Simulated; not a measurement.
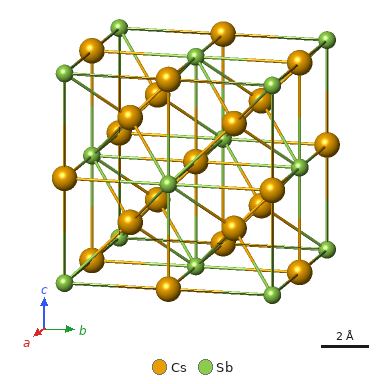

A ball-and-stick rendering, viewed slightly off an axis. The parallelepiped is the conventional unit cell.

Cell: a = 9.246 Å, b = 9.246 Å, c = 9.246 Å, α = 90.00°, β = 90.00°, γ = 90.00°.

The composition is Cs3Sb.

> State the lattice type.

Face-centred cubic.

> State the space group and its number.

Fm-3m (No. 225), with Cs on 8c, Cs on 4b and Sb on 4a.

> Which prototype does it follow?

D0₃ (BiF₃ or Fe₃Al type).

> How far does the bonding extend?

The bonds build a three-dimensional framework.

The cell started as a structure listed in the Materials Project. Earlier steps of the study may have refined or changed the cell and positions. A calculation with the program used it as input.

Time and hardware: the PBE single point behind this (4 atoms in its input) needed 2.8 s on one thread of Arm Neoverse V2. The host was shared, so the time is rough. The program was a development build.
